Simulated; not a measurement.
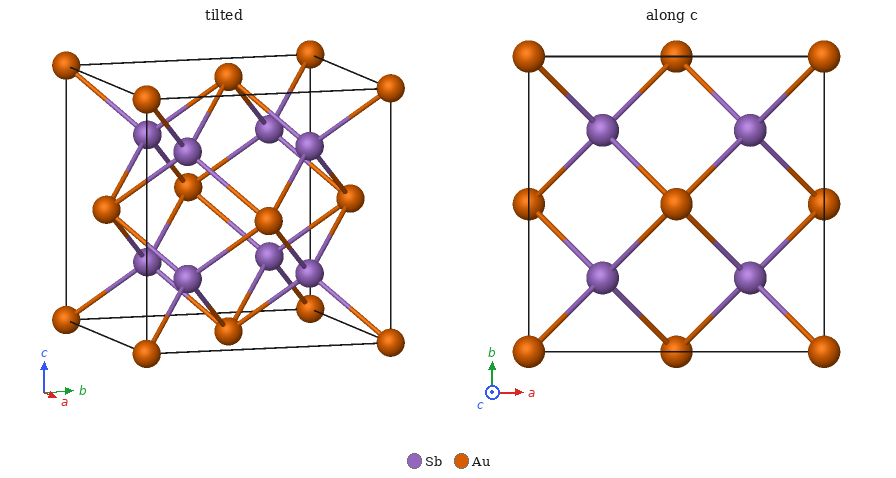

We look at a ball-and-stick model of the crystal slightly off an axis and along the c axis. The edges of the conventional unit cell are marked. Cell: a = 6.88 Å, b = 6.88 Å, c = 6.88 Å, α = 90.00°, β = 90.00°, γ = 90.00°.

It goes back to a structure as deposited in the Crystallography Open Database. Earlier steps of the study may have refined or changed the cell and positions. It was the input of a calculation with the program.

Question: Explain the picture.

Answer: The solid is Sb2Au. It is face-centred cubic, space group Fm-3m (No. 225). The prototype is antifluorite. Content of the cell: 8 Sb, 4 Au (Z = 4). Sb bonds to four Au in a tetrahedral arrangement at about 3.0 Å. The Au atoms are each bonded to eight Sb in a cubic arrangement at about 3.0 Å. The bonds build a three-dimensional framework.

The calculation: unnamed code, DFT PBE, scalar-relativistic, plane waves, PAW, with a basis cut at 420 eV, k-points about 0.16 Å⁻¹ apart, Gaussian smearing of 0.1 eV, no spin polarisation.

Question: How large a gap does the method give, if there is one?

Answer: A metal: bands cross the Fermi level.

Question: What charge does Bader's analysis assign to each element?

Answer: Sb +0.32 e; Au -0.64 e.

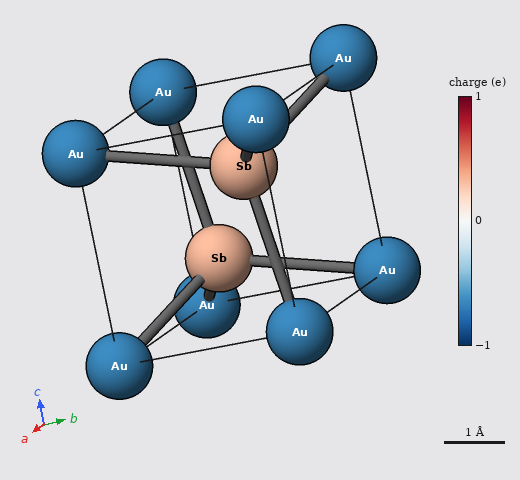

The atoms coloured by those charges. The run's cell of 3 atoms is drawn, so axes and origin can differ from the first picture.

Question: Is the structure relaxed at this level of theory?

Answer: Yes. All forces vanish to within 0.01 eV/Å. The pressure is 0.0 GPa, close to zero.

A run of the PBE single point behind this (3 atoms in its input) needed 41 s (wall time) on one thread of Arm Neoverse V1. Launch command: `dft run input.yaml --threads 1 --pin off --max-ram 2560MiB --backend cpu --events-out ev --progress --plain --runs-dir out`. The host was shared with other jobs. The program was a development build.
